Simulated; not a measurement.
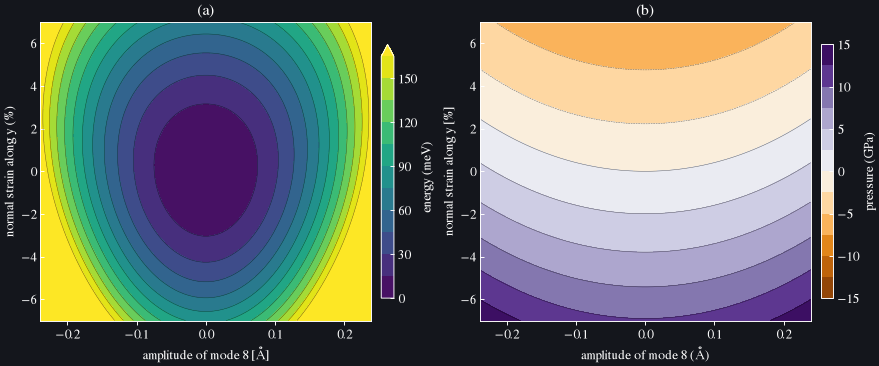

Cu₃Sb (Fm-3m, No. 225; 4 atoms in the cell). The energy is mapped over a normal mode and a strain (zone-centre modes of the 4-atom cell of this scan) (x, y and z along the cube axes). First axis: amplitude of mode 8 (106 cm⁻¹), largest displacement in the unstrained cell. Second axis: normal strain along y. Nothing is relaxed (the pattern is fixed in fractional coordinates). The scan uses a 7 × 7 grid; 28 points were computed and 21 follow by symmetry. Points are written as (first, second). All energies are given in meV per cell relative to the lowest grid point. Theory: DFT PBEsol, scalar-relativistic, plane waves, PAW. Settings: cutoff 520 eV, k-mesh 12×12×12, gaussian smearing 0.15 eV, no spin polarisation.

Panel (a) is the energy and panel (b) the computed pressure on the same grid.

In the figure: filled contours, one colour for all values above the top of the scale. Between grid points the surface is interpolated.

How does the pressure vary over the map, and what is it at the lowest grid point?

Answer. It runs from −6.9 GPa at (0.000 Å, 7.00 %) to 14.4 GPa at (−0.239 Å, −7.00 %). At the lowest grid point, (0.000 Å, 0.00 %), it is 0.0 GPa.

Cost: the run behind this (4 atoms in its input) took 10 min of wall time on 2 threads of Intel Xeon Platinum 8259CL (Skylake/Cascade Lake). The command was `dft run input.yaml --threads 2 --pin off --max-ram 4096MiB --backend cpu --events-out ev --progress --plain --runs-dir out`. The host was shared, so the time is rough. The program was a development build.
